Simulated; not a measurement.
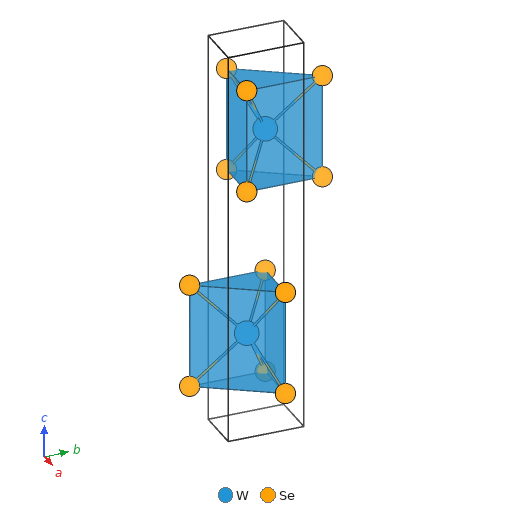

System: WSe₂, space group P6_3/mmc (No. 194). The picture shows the cell.

The given structure:
```
CELL_PARAMETERS angstrom
3.27917 0.00000 0.00000
-1.63959 2.83985 0.00000
0.00000 0.00000 12.78840
ATOMIC_POSITIONS crystal
W 0.66667 0.33333 0.24996
W 0.33333 0.66667 0.75004
Se 0.33333 0.66667 0.38166
Se 0.66667 0.33333 0.88173
Se 0.33333 0.66667 0.11827
Se 0.66667 0.33333 0.61834
```

Input of one of the runs behind the figure:
```
crystal:
  lattice:
    - [3.2791737707, 0.0, 0.0]
    - [-1.6395868853, 2.8398477888, 0.0]
    - [0.0, 0.0, 12.7883955833]
  atoms:
    - { symbol: W, position: [0.6666666667, 0.3333333333, 0.2499645175] }
    - { symbol: W, position: [0.3333333333, 0.6666666667, 0.7500354825] }
    - { symbol: Se, position: [0.3333333333, 0.6666666667, 0.3816646942] }
    - { symbol: Se, position: [0.6666666667, 0.3333333333, 0.8817349847] }
    - { symbol: Se, position: [0.3333333333, 0.6666666667, 0.1182650153] }
    - { symbol: Se, position: [0.6666666667, 0.3333333333, 0.6183353058] }
basis:
  ecutwfc: 420
kpoints:
  mp_grid: { grid: [12, 12, 2] }
hamiltonian:
  xc: pbe
  dispersion: d3bj
scf:
  occupations: { method: gaussian, width: 0.02 }
output:
  forces: true
  stress: true
  eigenvalues: true
```

Command:
```bash
dft run input.yaml --threads 1 --pin off --max-ram 2560MiB --backend cpu --events-out ev --progress --plain --runs-dir out
```

Computed with an electronic-structure code: energy, stress and cell of a relaxed crystal along a series of strains, atoms and what the cell freedom names relaxed within the symmetry; plane waves with PAW datasets, Γ-centred k mesh; energies extrapolated to zero smearing. Level: PBE with D3(BJ), no spin polarisation.

- wave cutoff: 420 eV
- k mesh: 12×12×2
- occupations: Gaussian
- smearing width: 0.02 eV
- strain kind: uniaxial along a
- cell freedom: lengths b and c free, angles held

Predict the energy change against strain. The strain takes the values −3.0, −1.5, 0.0, 1.5, 3.0 %.

The energy rises on both sides of the starting structure, which is therefore the lowest of these points. The energy change is 11.81 meV/atom at strain −3.0 % and 9.83 meV/atom at 3.0 %; the lowest computed point is at strain 0.0 % (0.00 meV/atom), and no other minimum shows.

| strain (%) | energy change (meV/atom) |
| --- | --- |
| −3.0 | 11.81 |
| −1.5 | 2.81 |
| 0.0 | 0.00 |
| 1.5 | 2.58 |
| 3.0 | 9.83 |

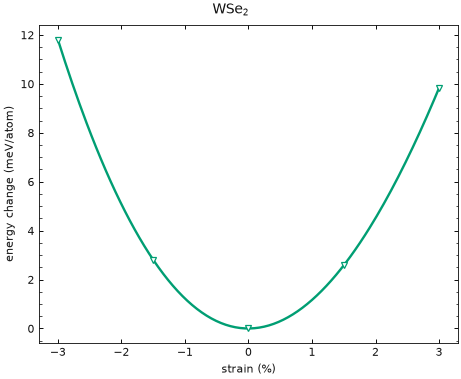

Caveats: structure snapped to symmetry.

Wall time of the runs with 6 atoms in the input: PBE+D3(BJ) single point, 15 s on one thread of Intel Xeon Platinum 8488C (Sapphire Rapids); PBE+D3(BJ) cell relaxation (4 runs), 2.4 to 2.9 min each on one thread of Intel Xeon 6975P-C (Granite Rapids). Each time covers all that its run computed. The hosts were shared, and the program was a development build.
